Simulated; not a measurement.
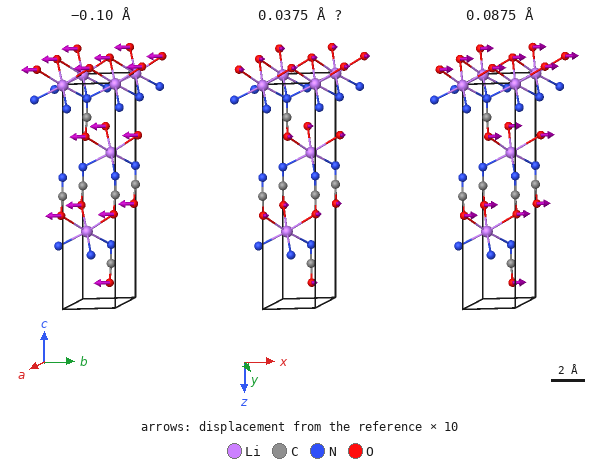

A scan of solid LiCNO (R3m): the O atom (one in each cell of 4 atoms) is moved along Cartesian [1 0 0], all else fixed. A ball-and-stick model of the conventional cell (3 times the calculation's cell), seen slightly off an axis. Purple arrows: displacements from the reference. Lengths and directions refer to the drawn axes.

The calculation used an electronic-structure code, DFT PBEsol, scalar-relativistic, plane waves, PAW. Set-up: plane-wave cutoff 420 eV; k-point mesh 9 × 9 × 9; occupations gaussian; smearing width 0.05 eV; no spin polarisation. Energies (free energies at the smearing named) are counted from the cell as listed in its source, which wasn't relaxed.

```csv
displacement (Å),energy change (meV/cell)
−0.1000,18.0
−0.0500,4.4
0.0000,0.0
0.0125,0.3
0.0250,1.1
0.0375,?
0.0625,6.9
0.0750,10.0
0.0875,13.7
```

Question: Fill in the missing row.

Answer: A straight line between the two neighbours gives 3.0 meV/cell. A cubic through the four nearest rows (0.0125, 0.0250, 0.0625, 0.0750) gives, with Lagrange weights, (−0.3000)(0.3) + (1.0000)(1.1) + (0.5000)(6.9) + (−0.2000)(10.0) = 2.5 meV/cell. The calculation gives 2.5 meV/cell, so the cubic is right to the digits shown and the straight line 0.5 meV/cell too high, as the curve bends upwards here.

The whole profile:

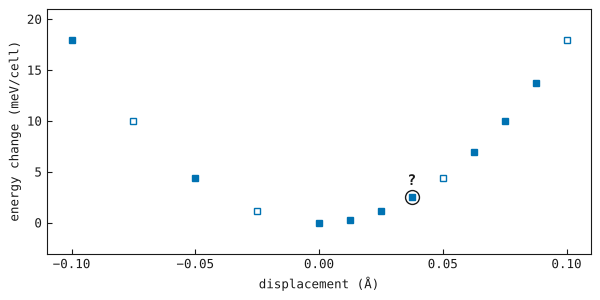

Run times: 9 of the runs behind this (PBEsol single point; inputs of 4 atoms) took 3 to 13 s of wall time each (median 11 s), on one thread (processor not recorded). The program was a development build.
